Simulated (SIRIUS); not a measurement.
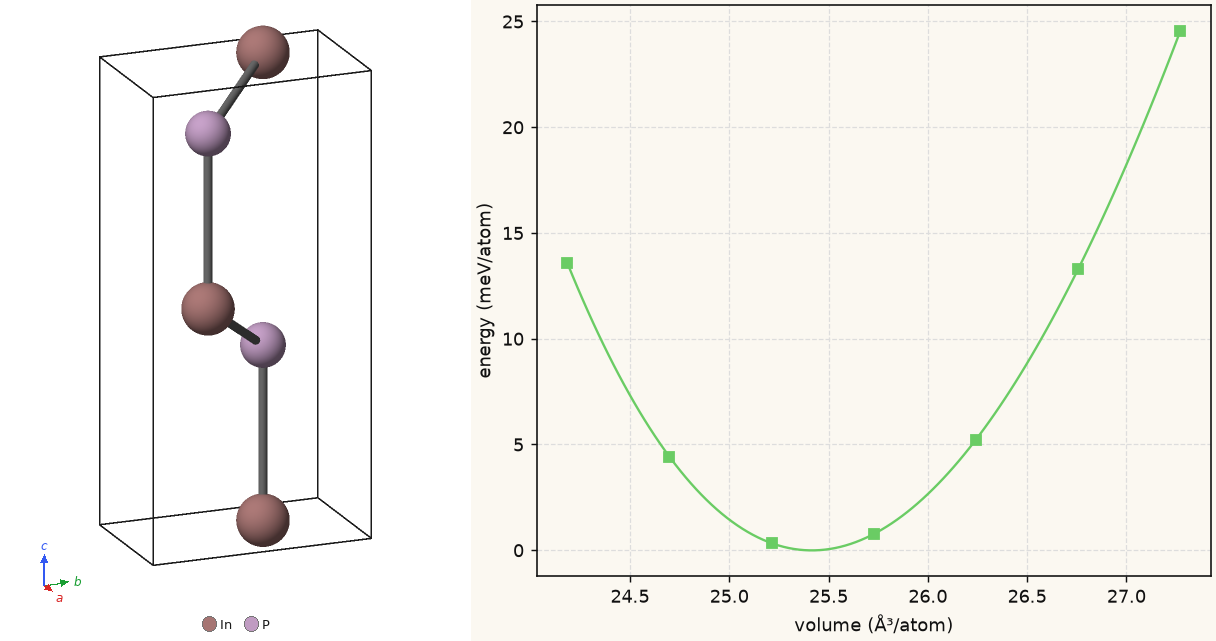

The plot gives the computed energy against volume for InP, space group P6_3mc (No. 186). The conventional cell is drawn beside the plot.

The given structure:
```xyz
4
Lattice="4.1681 0.0000 0.0000 -2.0841 3.6097 0.0000 0.0000 0.0000 6.8400" Properties=species:S:1:pos:R:3 pbc="T T T"
In    0.0000    2.4065    0.0013
In    2.0841    1.2032    3.4213
P     0.0000    2.4065    2.5637
P     2.0841    1.2032    5.9837
```

Method: plane-wave DFT, no spin polarisation; energies at scaled volumes of the given cell, shape and fractions fixed, counted from the fit's minimum, third-order Birch-Murnaghan fit (SIRIUS 7.12.0). Level: PBEsol.

k mesh 7×7×4; occupations Fermi–Dirac; smearing width 0.05 eV; potentials dojo sr pbesol 0.4.1 standard; wave cutoff 960 eV; density cutoff 3840 eV.

This calculation gives: equilibrium volume 25.42 Å³/atom and bulk modulus 66.4 GPa.

Now P is replaced by As on all its sites, which gives InAs in the same structure. The second calculation uses wave cutoff 1151.586 eV. What happens?

The equilibrium volume rises from 25.42 to 28.25 Å³/atom (+11 %) and the bulk modulus falls from 66.4 to 55.4 GPa (−17 %).

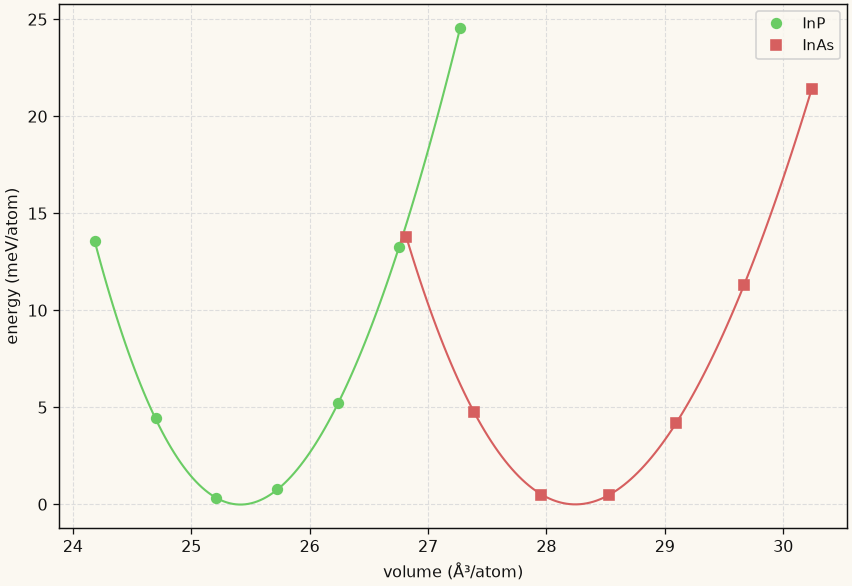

The two results together.

For both, limits of the calculation: the atomic fractions, and in a volume scan the shape, are frozen while scaling, which makes layered, chain and framework solids too stiff.

V0 and the bulk modulus come from third-order Birch–Murnaghan fits.

Run times: of two timed runs behind this (PBEsol equation of state; inputs of 4 atoms), the shorter needed 8.5 min of wall time and the longer 15 min, on 4 threads of Intel Xeon Platinum 8559C (Emerald Rapids) or Intel Xeon at 2.5 GHz (Skylake/Cascade Lake). The hosts were shared, so the times are rough.
